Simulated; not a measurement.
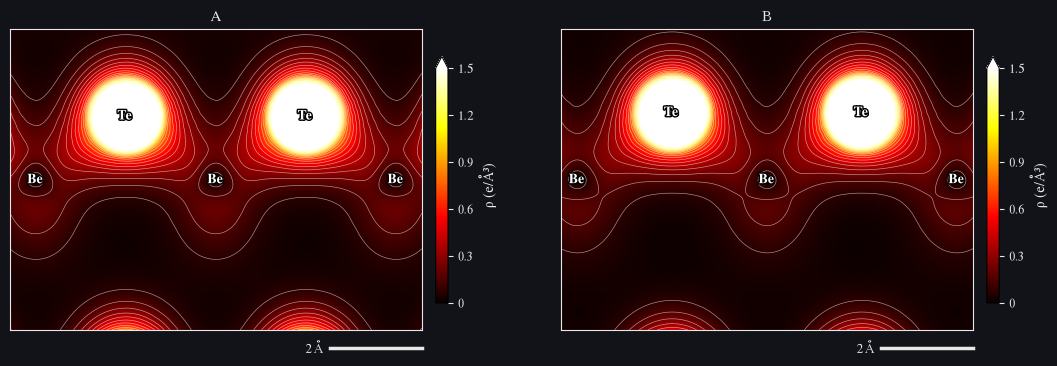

BeTe. The valence electron density of two cells that differ in size, on the (101̄) plane of each (indices in the axes of the calculation cell), at one length scale and on one colour scale; one has 21.3 and the other 25.0 Å³ an atom.

The calculation used DFT PBE, scalar-relativistic, plane waves, PAW.

### Which panel shows the smaller cell, and what does the compression change?

Panel A is the smaller cell, by 15 % in volume. From the larger cell to the smaller, the shortest Be–Te contact goes from 2.53 to 2.40 Å, and the density at its midpoint from 0.44 to 0.53 e/Å³; the pressure goes from −4.4 to 4.0 GPa; the Kohn–Sham gap goes from 2.2 eV to 1.9 eV.

Timing: two timed runs behind this (PBE single point; inputs of 2 atoms) needed 2.2 s of wall time each, on one thread of Intel Xeon Platinum 8375C (Ice Lake). The hosts were shared, and the program was a development build.
